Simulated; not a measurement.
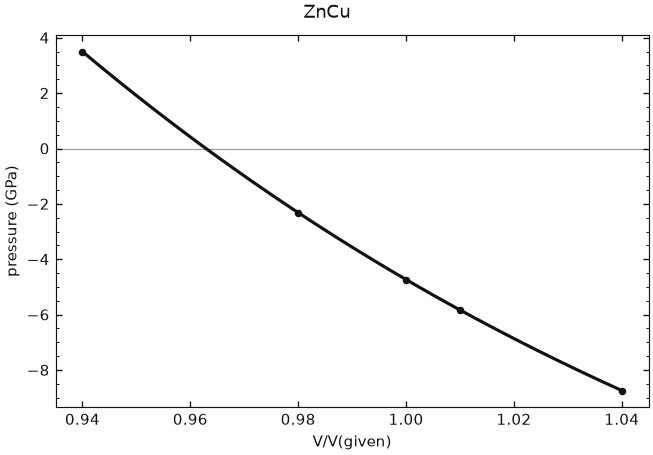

Caption: Pressure against V/V(given) for ZnCu, space group Pm-3m (No. 221).

V(given) is 12.77 Å³/atom.

The pressure falls from 3.5 GPa at V/V(given) 0.94 to −8.7 GPa at 1.04, and changes sign near 0.96. The volume at zero pressure from a fit of the pressures is 12.3 Å³/atom. The bulk modulus from that fit is 137 GPa.

Computed with an electronic-structure code: periodic Kohn-Sham DFT of a crystal at fixed atoms, scaled to the stated factor times the given cell; pressure positive in compression. Level: PBEsol.

- method: all-electron PAW
- relativity: scalar
- k mesh: 14×14×14
- occupations: Fermi–Dirac
- smearing width: 0.05 eV
- nucleus: Gaussian

Cell as given: a = 2.945 Å, b = 2.945 Å, c = 2.945 Å, α = 90.00°, β = 90.00°, γ = 90.00°; 2 atoms.

Timing: 5 timed runs behind this (inputs of 2 atoms) needed 11 to 16 s of wall time each (median 15 s), on one thread of Arm Neoverse V2. The hosts were shared with other jobs. The program was a development build.
